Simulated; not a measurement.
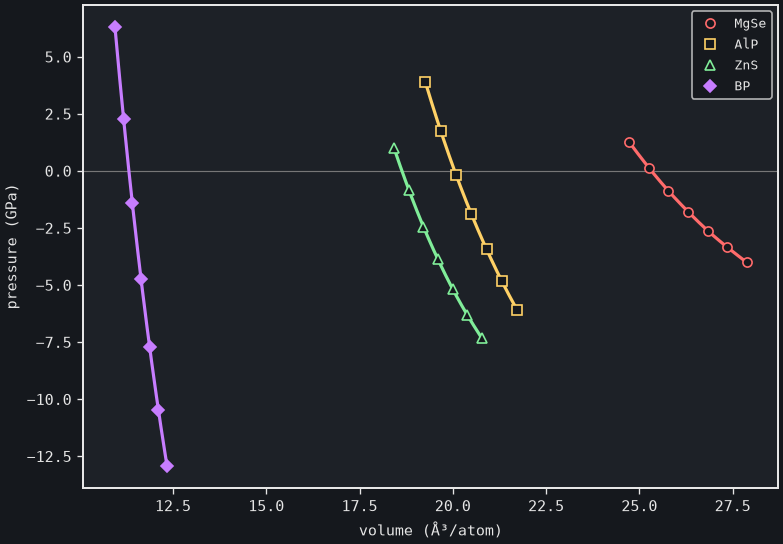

The picture above shows the pressure against volume, with one curve for each compound, for AlP, BP, MgSe and ZnS (all in space group P6_3mc (No. 186)).

Method: all-electron LAPW DFT, no spin polarisation; energies at scaled volumes of the given cell, shape and fractions fixed, counted from the fit's minimum, third-order Birch-Murnaghan fit. Level: LDA.

occupations Fermi–Dirac; smearing width 0.05 eV; potentials all electron LAPW, scalar relativistic.

Settings that differ: MgSe: k mesh 7×7×4; AlP: k mesh 8×8×4; ZnS: k mesh 8×8×5; BP: k mesh 10×10×5.

Order the curves by fitted equilibrium volume, smallest first.

Answer. BP 11.318, ZnS 18.633, AlP 20.046, MgSe 25.316 Å³/atom.

Order the curves by fitted bulk modulus, smallest first.

Answer. MgSe 50.8, ZnS 86.0, AlP 89.7, BP 177.0 GPa.

For MgSe: how does the pressure vary with volume?

Answer. It falls from 1.27 GPa at volume 24.72 Å³/atom to −4.01 GPa at 27.88 Å³/atom, and changes sign near 25.33 Å³/atom.

For AlP: what does the pressure do across the range?

Answer. It falls from 3.89 GPa at volume 19.26 Å³/atom to −6.09 GPa at 21.72 Å³/atom, and changes sign near 20.05 Å³/atom.

Keep in mind: the atomic fractions, and in a volume scan the shape, are frozen while scaling, which makes layered, chain and framework solids too stiff.

Time and hardware: 4 timed runs behind this (LDA equation of state; inputs of 4 atoms) took 59 s to 6.3 min of wall time each, on 2 threads of various Arm Neoverse and Intel Xeon processors. The hosts were shared with other jobs. The program was a development build.
